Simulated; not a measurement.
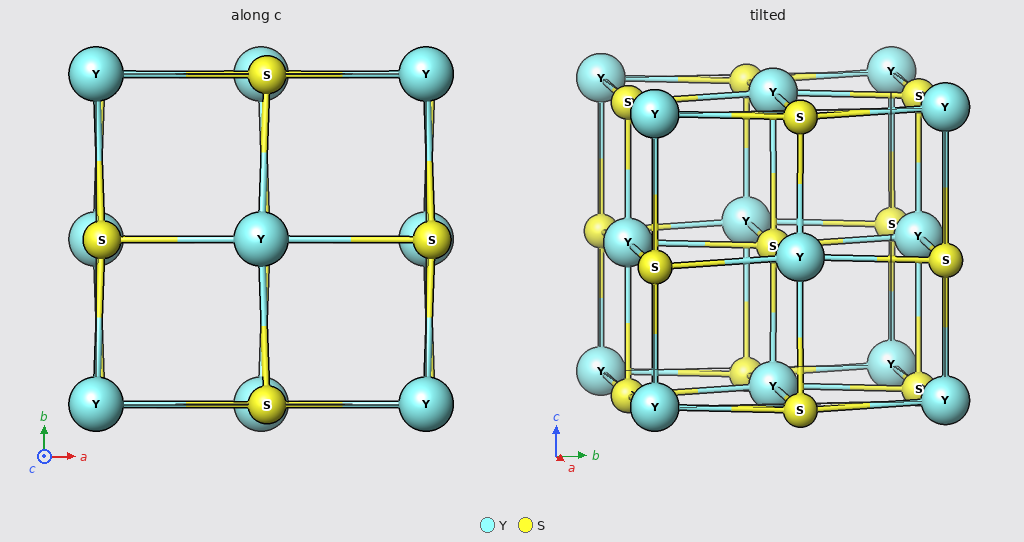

A ball-and-stick picture of a crystal structure, seen along the c axis and slightly off an axis. The edges of the drawn cell (a repeat of the simulation cell) are marked.

YS, a = 5.49 Å, b = 5.49 Å, c = 5.49 Å, α = 90.00°, β = 90.00°, γ = 90.00°.

Electronic-structure method: DFT PBEsol, scalar-relativistic, plane waves, PAW. Parameters: a cutoff energy of 420 eV, k-points about 0.17 Å⁻¹ apart, Gaussian smearing of 0.1 eV, no spin polarisation.

Question: Is the electronic structure metallic or gapped?

Answer: No gap: in this calculation bands cross the Fermi level.

Question: Would the cell expand or shrink if it could?

Answer: The computed pressure is -0.6 GPa (stretched: it would shrink). The stress isn't hydrostatic: its largest component is 1.7 GPa in size.

The structure comes from a structure as deposited in the Crystallography Open Database. The cell was then strained or its atoms displaced on purpose. An electronic-structure calculation with the program was run on it.

At this level of theory the cell isn't at rest (force components up to 0.8 eV/Å), so its distances can differ from those at equilibrium, the more so the softer the solid.

Run time: the PBEsol single point behind this (2 atoms in its input) took 93 s of wall time on one thread (processor not recorded). The command was `dft run input.yaml --threads 1 --pin off --max-ram 1331MiB --backend cpu --events-out ev --progress --plain --runs-dir out`. The program was a development build.
